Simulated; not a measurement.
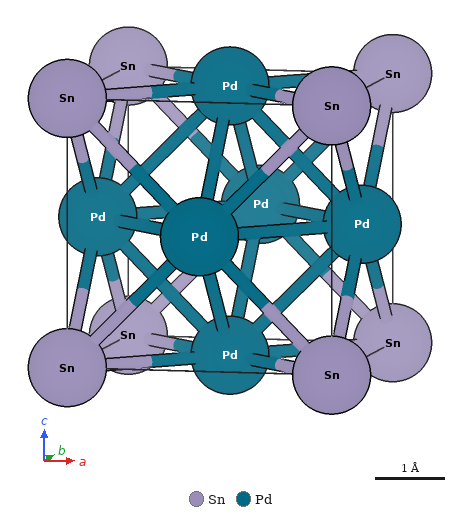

Reference structure: a symmetric starting cell of SnPd3. A ball-and-stick model of the cell of the calculation, seen slightly off an axis.

All numbers below come from an electronic-structure code, DFT PBE, scalar-relativistic, plane waves, PAW. Settings: plane-wave cutoff 420 eV; k-point mesh 10 × 10 × 10; occupations gaussian; smearing width 0.1 eV; no spin polarisation.

Change: All lengths are scaled by −2.6 % (volume −7.7 %), the atoms keeping their fractional coordinates. No relaxation follows. The starting cell wasn't computed here and needn't be at equilibrium, so the pressure needn't be due to the change alone.

**What is the effect?**

The pressure is 28.8 GPa (not all of it need come from the change, since the unchanged cell can be under pressure at this level too). All forces vanish by symmetry. Near-neighbour distances before and after: Pd–Sn 2.805 → 2.732 Å, Pd–Pd 2.805 → 2.732 Å. The space group stays Pm-3m (No. 221).

Drawn alike, the variant:

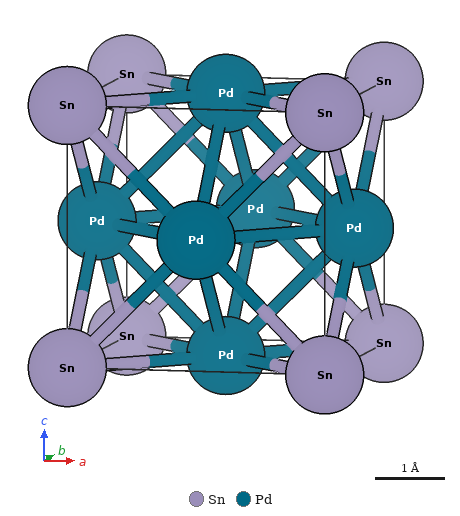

The PBE single point behind this (4 atoms in its input) took 5.8 s (wall time) on one thread (processor not recorded). Command: `dft run input.yaml --threads 1 --pin off --max-ram 1331MiB --backend cpu --events-out ev --progress --plain --runs-dir out`. The program was a development build.
